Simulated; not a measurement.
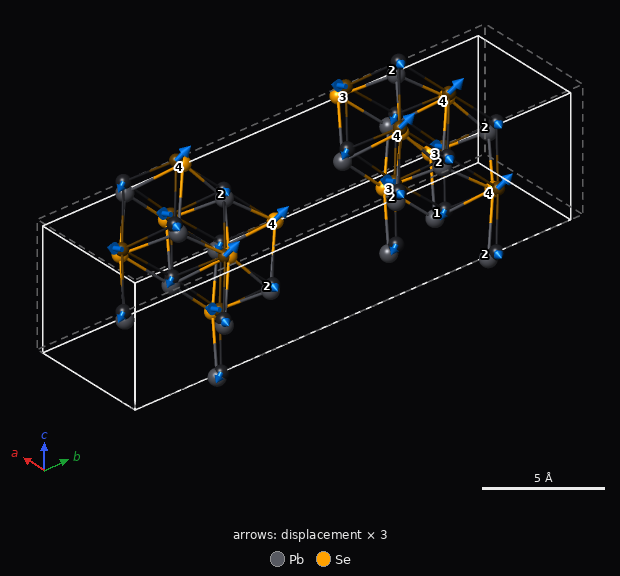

A symmetric starting cell of PbSe, drawn pale, and a changed version of it, drawn solid. The blue arrows show how the atoms are displaced (without the part that the change of the cell carries along), magnified 3 times. Besides, the cell is strained by −2.5 % along c, −2.7 % along b, −5.6 % along a (volume −10.4 %). The picture is a ball-and-stick view of the conventional cell (4 times the calculation's cell), seen from a free direction. Lengths and directions refer to the drawn axes.

These are results of an electronic-structure code, DFT r2SCAN, scalar-relativistic, plane waves, PAW, not measurements. (plane-wave cutoff 500 eV; k-point mesh 6 × 6 × 6; occupations gaussian; smearing width 0.02 eV; no spin polarisation)

Question: How are the atoms displaced, and what does the calculation give?

Answer: Atoms are displaced by up to 0.30 Å (root mean square over those that move 0.24 Å) relative to the cell: Pb1 0.17 Å roughly along [0 −1 −3], Se4 0.30 Å along [0 1 2]. No relaxation follows. The starting cell wasn't computed here and needn't be at equilibrium, so the pressure needn't be due to the change alone. The pressure is 0.9 GPa (not all of it need come from the change, since the unchanged cell can be under pressure at this level too). The principal stresses (compression positive) are 3.4 GPa along a, 1.3 GPa along c, −2.1 GPa along b. The largest forces, 0.51 eV/Å, act on Se3 and Se4; on Se3 it points along [0 1 −1]. The forces mostly point back along the displacements (cosine −0.91). Among the bonded contacts that change: Pb–Se 3.208 → 2.865 Å, Pb–Se 2.830 → 3.120 Å, Pb–Se 3.045 → 3.253 Å, Pb–Se 3.120 → 2.961 Å. The space group stays Fmm2 (No. 42).

Time and hardware: the r2SCAN single point behind this (4 atoms in its input) took 1.7 min of wall time on one thread (processor not recorded). The command was `dft run input.yaml --threads 1 --pin off --max-ram 1331MiB --backend cpu --events-out ev --progress --plain --runs-dir out`. The program was a development build.
